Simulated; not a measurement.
**Geometry relaxation, with input and output: InAs (part 2 of 2)**

InAs (slab, 6 atoms in the cell); DFT PBEsol, scalar-relativistic, plane waves, PAW, no spin polarisation; cutoff 420 eV, 9×9×1 k-mesh, Gaussian smearing of 0.1 eV. The structure derives from an entry of the Crystallography Open Database. The input holds or restrains some coordinates. It belongs to a series of runs on one base structure; here: clean slab, lower half held.

Geometry of the input (Å; fractional positions):
```
4.3045  0.0000  0.0000
-2.1522  3.7278  0.0000
0.0000  0.0000  24.9079
As 0.0000  0.0000  0.3413
In 0.3333  0.6667  0.3765
As 0.3333  0.6667  0.4824
In 0.6667  0.3333  0.5176
As 0.6667  0.3333  0.6235
In 0.0000  0.0000  0.6587
```

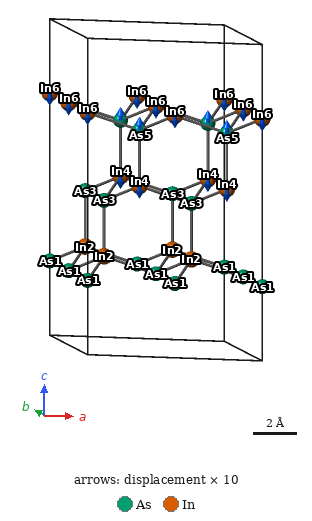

**Figure 1.** The starting structure with the displacements as blue arrows, magnified 10 times (ball-and-stick view of the 2 × 2 repeat of the cell, with the vacuum cut short, seen slightly off an axis). The energy falls by 6.6 meV per atom in 2 geometry steps. Largest force component left free by the constraints: 0.63 eV/Å at the start, 0.013 eV/Å at the end. As5 moves most: 0.064 Å. Largest moves by element: As 0.064 Å, In 0.061 Å. The cell stays as it was. Distances before and after: In4–As5 2.636 → 2.760 Å, As5–In6 2.636 → 2.597 Å, As3–In4 2.636 → 2.616 Å. Among the angles that change: In4–As5–In6 109.5° → 106.9°, In6–As5–In6 109.5° → 111.9°, As5–In6–As5 109.5° → 111.9°. (Atoms are counted from 1 in the order of the input.)

```
SCF converged after 8 iterations
Free energy (F): -31014.611432 eV
Harris-Foulkes:  -31014.611432 eV  (|F-HF|=2.26e-9)
Internal energy: -31014.595512 eV  (E = F + TS)
E sigma→0 (E₀):  -31014.603472 eV
Entropy (-TS):   -0.015920 eV (-2.653 meV/atom)
Fermi energy:    0.709560 eV
Dipole field:    D = 0.093407 V/Å  (p = 0.206313 e·Å, saw-weighted, corrected)
Work function:   Φ+ = 3.2976 eV   Φ− = 5.6241 eV
Levels:          The Fermi level and band energies are counted from a zero that moves with the ramp; work functions are not
--- Per-component energies (eV) ---
  E_band       = -1556.032167
  E_kinetic    = 1037.295755
  E_local      = -67875.725831  (includes V_loc(G=0)·N_el)
  E_nonlocal   = -900.835658
  E_hartree    = 33465.005696
  E_xc         = -874.653456
  E_vxc        = -534.743529  (∫ρ·V_xc dr)
  E_paw        = -17629.326708  (= ΣΔE_a)
  E_vpaw       = -212.364397  (= ΣTr[D̂ρ^β])
  E_aug_tail   = 0.000100  (compensation charges beyond the density's cutoff)
  E_efield     = 0.009636  (sawtooth field / dipole correction)
  E_vefield    = 0.322377  (∫n·V_field dr)
  E_ewald      = 21760.027961
  E_core_change = 3.606994  (= ΣΔE_core)
  E_smearing   = -0.015920  (= −TS)
  E_closure    = -0.000000  (closes the sum)
  Σ components = -31014.611432   (vs F -31014.611432, Δ=0.00e0)
--- Forces (eV/Å), atoms counted from 1 ---
  atom   1  As    -0.00000000    -0.00000000     0.08296564
  atom   2  In     0.00000000     0.00000000    -0.55087465
  atom   3  As     0.00000000     0.00000000     0.48549640
  atom   4  In     0.00000000     0.00000000    -0.00921571
  atom   5  As    -0.00000000    -0.00000000    -0.01299707
  atom   6  In     0.00000000     0.00000000     0.00464378
  max |Σ_I F_I| component: 1.84e-5 eV/Å
--- Band table (eV; the first three rows and the last of 12) ---
  k-point 0: bands = ["-35.3278", "-35.3186", "-35.3186", "-35.3074", "-35.3074", "-34.7032", "-34.6986", "-34.6986", "-34.6921", "-34.6921", "-33.8389", "-33.8389", "-33.8140", "-33.8140", "-33.8076", "-14.6195", "-14.5460", "-14.5460", "-14.4524", "-14.4524", "-14.0952", "-13.9919", "-13.9919", "-13.8998", "-13.8998", "-13.3179", "-13.1730", "-13.1730", "-13.0853", "-13.0853", "-11.5391", "-10.7788", "-9.5989", "-4.7032", "-3.0062", "-1.0072", "-0.8999", "-0.8999", "-0.2100", "-0.2100", "0.6093", "0.8970", "0.8970", "1.2591", "1.9207", "2.1789", "4.0683", "4.1368", "4.1368", "4.7124", "4.7124"]
  k-point 1: bands = ["-35.3278", "-35.3186", "-35.3186", "-35.3074", "-35.3074", "-34.7032", "-34.6987", "-34.6986", "-34.6921", "-34.6921", "-33.8389", "-33.8389", "-33.8140", "-33.8140", "-33.8076", "-14.6266", "-14.5446", "-14.5419", "-14.4541", "-14.4501", "-14.0949", "-13.9983", "-13.9877", "-13.9018", "-13.8980", "-13.3127", "-13.1822", "-13.1696", "-13.0872", "-13.0830", "-11.4375", "-10.6838", "-9.5062", "-4.6831", "-3.1375", "-1.8960", "-1.4581", "-1.0981", "-0.3880", "-0.3807", "0.2575", "0.7233", "1.0540", "1.7801", "2.3665", "2.8724", "3.8140", "4.1804", "4.4486", "4.4786", "4.9061"]
  k-point 2: bands = ["-35.3277", "-35.3187", "-35.3186", "-35.3075", "-35.3073", "-34.7031", "-34.6988", "-34.6986", "-34.6921", "-34.6920", "-33.8390", "-33.8388", "-33.8140", "-33.8139", "-33.8075", "-14.6481", "-14.5370", "-14.5329", "-14.4581", "-14.4428", "-14.1008", "-14.0068", "-13.9783", "-13.9066", "-13.8921", "-13.3020", "-13.2029", "-13.1624", "-13.0918", "-13.0758", "-11.1524", "-10.4203", "-9.2492", "-4.7532", "-3.8398", "-2.8181", "-2.3143", "-1.5166", "-1.1206", "-0.7775", "0.2093", "0.3407", "1.0340", "2.1727", "2.6662", "3.3405", "3.8372", "4.3985", "4.6689", "5.1035", "5.2871"]
  k-point 11: bands = ["-35.3275", "-35.3188", "-35.3186", "-35.3074", "-35.3072", "-34.7030", "-34.6987", "-34.6987", "-34.6920", "-34.6920", "-33.8388", "-33.8387", "-33.8141", "-33.8139", "-33.8074", "-14.6896", "-14.5267", "-14.5141", "-14.4576", "-14.4334", "-14.1274", "-14.0009", "-13.9725", "-13.9044", "-13.8864", "-13.2852", "-13.2323", "-13.1611", "-13.0885", "-13.0683", "-10.1765", "-9.5898", "-8.4376", "-5.8233", "-5.3208", "-4.4404", "-3.4507", "-2.8288", "-2.1176", "-1.5429", "-1.2287", "0.3961", "0.8370", "2.8984", "3.4367", "4.5063", "4.6914", "5.2400", "5.4065", "5.6448", "6.5467"]
--- Relaxed structure (3 steps of the walk, 3 accepted, 0 SCFs on fresh bases) ---
  F+E_penalty+E_count = -31014.61143172 eV   max|allowed force component| = 1.300e-2 eV/Å
  atoms:
    - { symbol: As, position: [0.0, 0.0, 0.34125787380000006] }
    - { symbol: In, position: [0.33333333333333337, 0.6666666666666666, 0.37653390180000007] }
    - { symbol: As, position: [0.33333333333333337, 0.6666666666666666, 0.4823619860000001] }
    - { symbol: In, position: [0.6666666666666667, 0.33333333333333326, 0.515204636146424] }
    - { symbol: As, position: [0.6666666666666667, 0.33333333333333326, 0.6260325301901846] }
    - { symbol: In, position: [-5.956422077105461e-19, -2.9782110385527057e-19, 0.6563332614227396] }
```

Trajectory as extended XYZ (Å, eV, eV/Å), 3 frames, from step=1 to step=3
```
6
Lattice="4.3045 0.0000 0.0000 -2.1522 3.7278 0.0000 0.0000 0.0000 24.9079" Properties=species:S:1:pos:R:3:forces:R:3 step=1 energy=-31014.57187
As    0.0000    0.0000    8.5000    0.0000   0.0000   0.0751
In    0.0000    2.4852    9.3787    0.0000   0.0000  -0.4696
As    0.0000    2.4852   12.0146    0.0000   0.0000   0.5594
In    2.1522    1.2426   12.8933    0.0000   0.0000  -0.5575
As    2.1522    1.2426   15.5292    0.0000   0.0000   0.6335
In    0.0000    0.0000   16.4078    0.0000   0.0000  -0.2402
6
Lattice="4.3045 0.0000 0.0000 -2.1522 3.7278 0.0000 0.0000 0.0000 24.9079" Properties=species:S:1:pos:R:3:forces:R:3 step=2 energy=-31014.61082
As    0.0000    0.0000    8.5000    0.0000   0.0000   0.0850
In    0.0000    2.4852    9.3787    0.0000   0.0000  -0.5664
As    0.0000    2.4852   12.0146    0.0000   0.0000   0.4192
In    2.1522    1.2426   12.8093    0.0000   0.0000   0.0719
As    2.1522    1.2426   15.5752    0.0000   0.0000  -0.0205
In    0.0000    0.0000   16.3258    0.0000   0.0000   0.0106
6
Lattice="4.3045 0.0000 0.0000 -2.1522 3.7278 0.0000 0.0000 0.0000 24.9079" Properties=species:S:1:pos:R:3:forces:R:3 step=3 energy=-31014.61143
As    0.0000    0.0000    8.5000    0.0000   0.0000   0.0830
In    0.0000    2.4852    9.3787    0.0000   0.0000  -0.5509
As    0.0000    2.4852   12.0146    0.0000   0.0000   0.4855
In    2.1522    1.2426   12.8326    0.0000   0.0000  -0.0092
As    2.1522    1.2426   15.5931    0.0000   0.0000  -0.0130
In    0.0000    0.0000   16.3479    0.0000   0.0000   0.0046
```

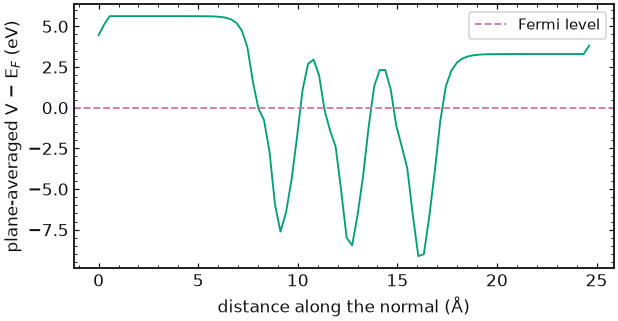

**Figure 2.** Plane average of the electrostatic potential energy of an electron across the cell, from the Fermi level. The vacuum level lies 3.30 eV above the Fermi level on the upper side and 5.62 eV on the lower.

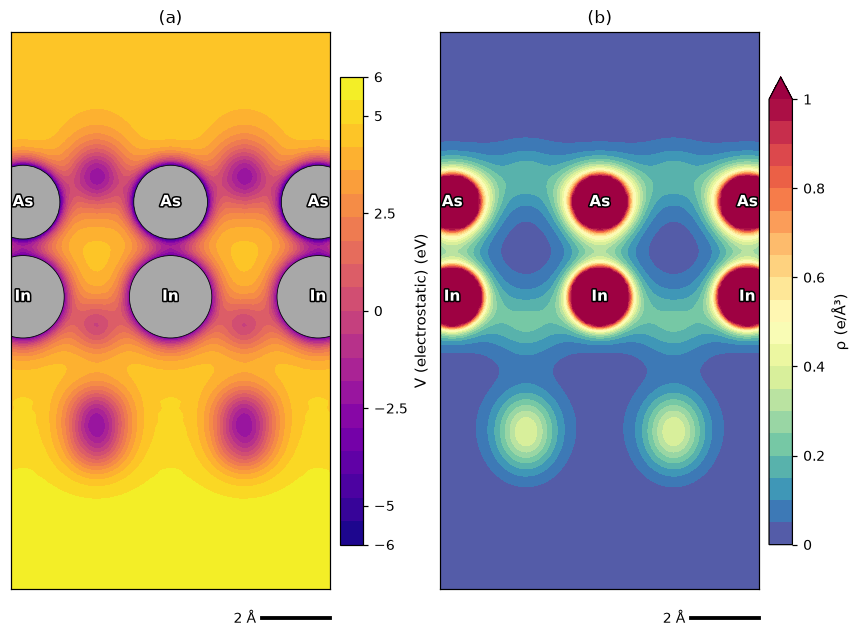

**Figure 3.** (a) electrostatic potential (local pseudopotential plus Hartree) felt by an electron; (b) valence charge density (pseudo) on the (010) plane of the calculation cell, a cut from vacuum to vacuum. Grey discs, where drawn, cover atomic cores. The section cuts through In and As sites. In–As (2.76 Å): the density is about 0.31 e/Å³ at the midpoint. The density dies away to nearly zero in the vacuum. The plotted fields are those of the smooth pseudo-waves, so they aren't physical inside the PAW spheres.

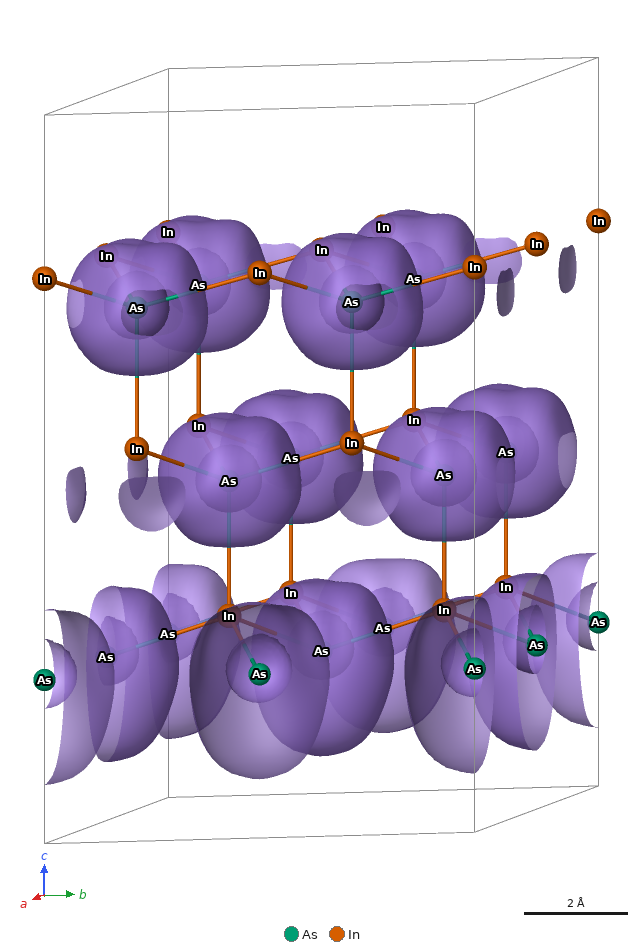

**Figure 4.** Isosurface of the ELF at 0.55 (purple), seen slightly off an axis. Only the valence region is drawn (cores and ρ < 0.01 e/Å³ removed). Sticks mark near contacts. Values along some short contacts: In–As (2.60 Å): the ELF is about 0.55 at the midpoint. In–As (2.76 Å): the ELF peaks at about 0.70 in the valence shell of As, 1.0 Å from its nucleus, and drops to about 0.20 between the two atoms.

Run time: a run of the PBEsol relaxation behind this (6 atoms in its input) took 42 s on 4 threads of Intel Xeon at 2.5 GHz (Skylake/Cascade Lake), with a peak memory of 0.93 GiB. Launch command: `dft run input.yaml --threads 4 --pin off --max-ram 10240MiB --backend cpu --events-out ev --progress --plain --runs-dir out`. The host was shared, so the time is rough. The program was a development build.
